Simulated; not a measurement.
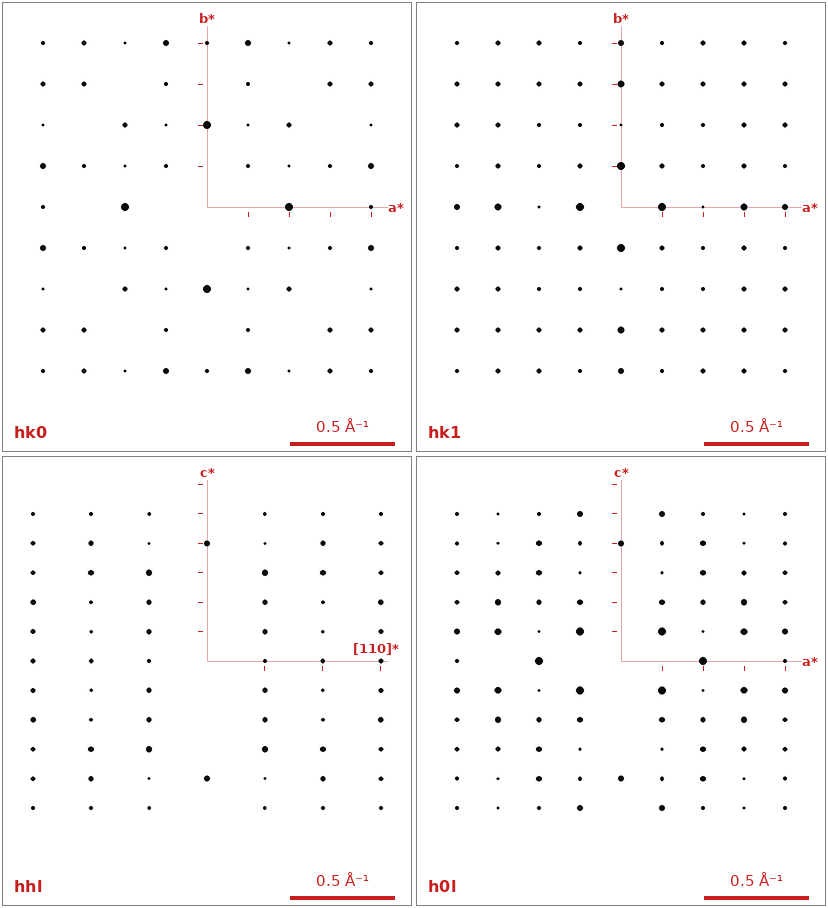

Simulated precession-type sections (X-rays; kinematic intensities, B = 0.5 Å²). The ticks mark integer indices of the conventional cell.

### Read the reciprocal cell and give the direct cell.

a* = 0.199, b* = 0.199, c* = 0.143 Å⁻¹; the cell is tetragonal with a = 5.03 Å, c = 7.01 Å.

### List the systematic absences.

Reflections are present only under these conditions. hkl: no condition; hk0: no condition; h0l: no condition; hhl: no condition; h00: h = 2n; 00l: l = 4n. The lattice is primitive (P). A few very weak reflections are below the display threshold.

### Which space groups fit?

The intensities have Laue symmetry 4/mmm (the hk0 layer shows 4mm, hk1 shows 4mm). With these conditions the candidates are P4_12_12 (No. 92), P4_32_12 (No. 96). Diffraction geometry alone does not choose among them; the structure has P4_12_12. The compound is SiO2. Structure: the geometry relaxed with the program, DFT, PAW plane waves, pbesol.

Cost: the run behind this (12 atoms in its input) took 2.1 min on 2 threads of Arm Neoverse V1, with a peak memory of 0.49 GiB. The command was `dft run input.yaml --threads 2 --pin off --max-ram 2560MiB --backend cpu --events-out ev --progress --plain --runs-dir out`. The host was shared, and the program was a development build.
